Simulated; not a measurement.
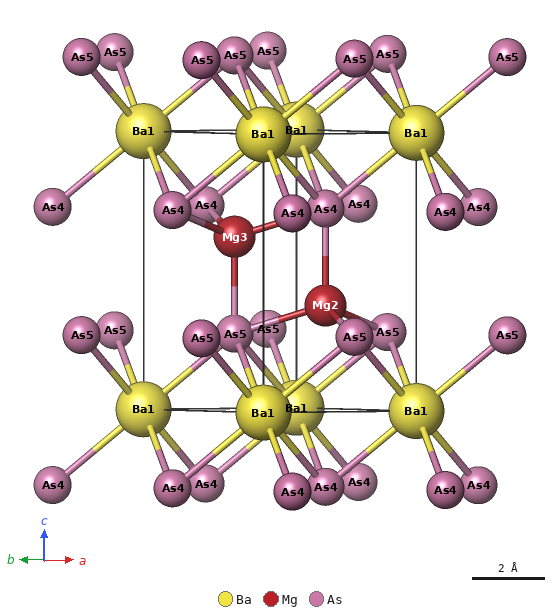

Reference structure: crystalline BaMg$_{2}$As$_{2}$ (built on the database structure type) at its r2SCAN-relaxed geometry. A ball-and-stick model of the cell of the calculation, seen from a free direction.

Method: DFT, HSE06, plane waves, PAW. Settings: plane-wave cutoff 420 eV; k-point mesh 6 × 6 × 2; occupations fixed; no spin polarisation.

Now this is done to it. The cell is strained by −3.9 % along a and none across it (volume −3.9 %). The atoms were relaxed with r2SCAN under that strain, and this is a single point on that geometry.

What does the calculation give for the changed structure?

Answer. Near-neighbour distances before and after: As–Ba 3.352 → 3.294 to 3.351 Å, As–Mg 2.708 → 2.652 to 2.696 Å. The space group (tolerance 0.01 Å) goes from P-3m1 (No. 164) to C2/m (No. 12). Energy change: +12.5 meV per atom. The pressure goes from −0.1 to 2.0 GPa. The principal stresses (compression positive) are 4.0 GPa along a, 1.4 GPa roughly along [1 2 −1], 0.7 GPa roughly along [1 2 1]. The largest forces, 0.057 eV/Å, act on As4 and As5; on As4 it points along +c.

The changed structure in the same view:

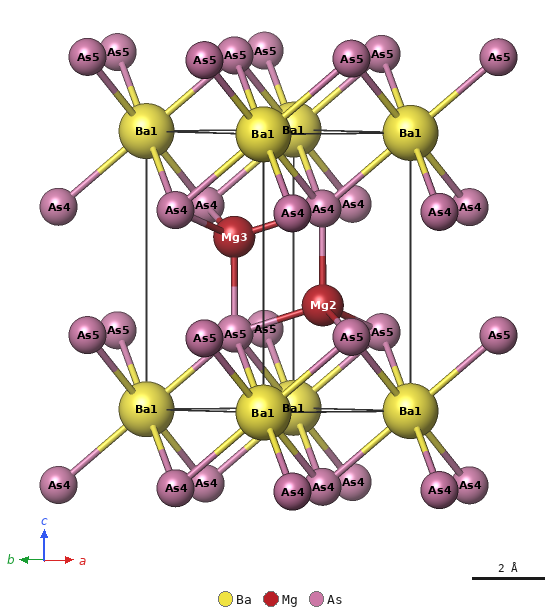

Of two timed runs behind this (HSE06 single point; inputs of 5 atoms), the shorter took 78 s of wall time and the longer 86 s, on 4 threads of Arm Neoverse V2. Launch command: `dft run input.yaml --threads 4 --pin off --max-ram 4608MiB --backend cpu --events-out ev --progress --plain --runs-dir out`. The hosts were shared with other jobs. The program was a development build.
